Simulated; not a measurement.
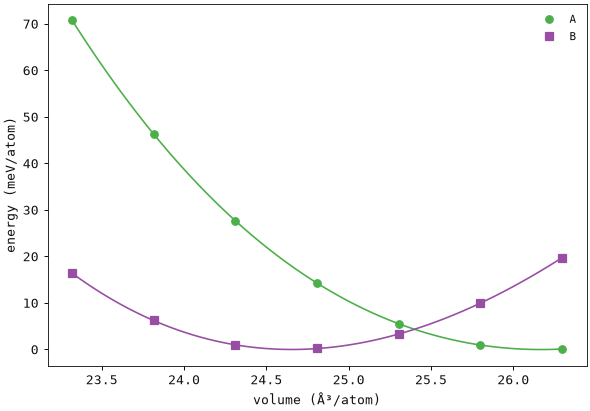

The figure compares two calculations of the energy against volume, each curve from its own zero. The first is for CdS, space group F-43m (No. 216).

The cell holds 2 atoms.

Calculation: plane-wave DFT, no spin polarisation; energies at scaled volumes of the given cell, shape and fractions fixed, counted from the fit's minimum, third-order Birch-Murnaghan fit. Level: HSEsol.

k mesh 4×4×4; occupations Fermi–Dirac; smearing width 0.05 eV; potentials built-in PAW; wave cutoff 420 eV; density cutoff 1680 eV.

In the second, the level changes from HSEsol to BHLYP.

Which of A and B is the second calculation, and what did the change do?

Answer. A. The equilibrium volume rises from 24.65 to 26.17 Å³/atom (+6.2 %) and the bulk modulus falls from 65.4 to 58.1 GPa (−11 %).

For HSEsol, limits of the calculation: coarse k mesh.

For BHLYP, limits of the calculation: coarse k mesh; the functional was run on potentials made for another functional.

V0 and the bulk modulus come from third-order Birch–Murnaghan fits.

Wall times with 2 atoms in the input: HSEsol single point (7 runs), 7.1 to 8.3 s each; BHLYP single point (7 runs), 8.4 to 8.9 s each; HSEsol equation of state, 54 s; BHLYP equation of state, 60 s. They ran on 2 threads of AMD EPYC 7B13 (Zen 3). Each time covers all that its run computed. The hosts were shared, so the times are rough. The program was a development build.
